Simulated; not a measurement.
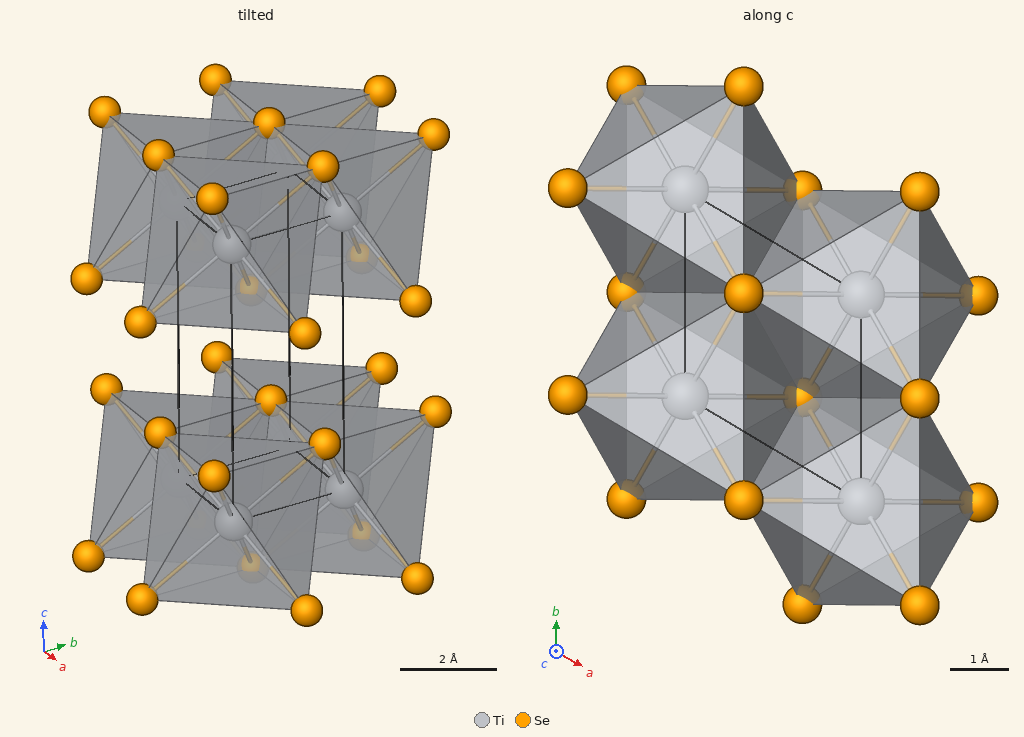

View slightly off an axis and along the c axis, drawn as a polyhedral model. The lines enclose the unit cell; boundary atoms appear with their images. Some neighbours outside the box are added.

Notes on the structure:

The solid is TiSe₂. Strictly the space group is P-1 (No. 2, within 0.01 Å). It is a distorted form of a primitive hexagonal structure, space group P-3m1 (No. 164) within 0.45 Å: cadmium iodide (CdI₂, 1T) type. It has 3 atoms to the cell (1 Ti, 2 Se). The polyhedra are TiSe6 octahedra; they share edges. Ti is coordinated by six Se in an octahedral arrangement at about 2.5 Å. About every Se there are three Ti in a trigonal pyramidal arrangement at about 2.5 Å. Not all metal-metal contacts are counted. The bonds build TiSe2 layers parallel to (001).

The model was built from an entry, possibly a prediction, of the Crystallography Open Database. The cell was then strained or its atoms displaced on purpose. It was run through an electronic-structure code as a DFT input.

Run time: a run of the calculation behind this (3 atoms in its input) needed 33 s on one thread of Arm Neoverse V2, with a peak memory of 0.79 GiB. The host was shared, so the time is rough. The program was a development build.
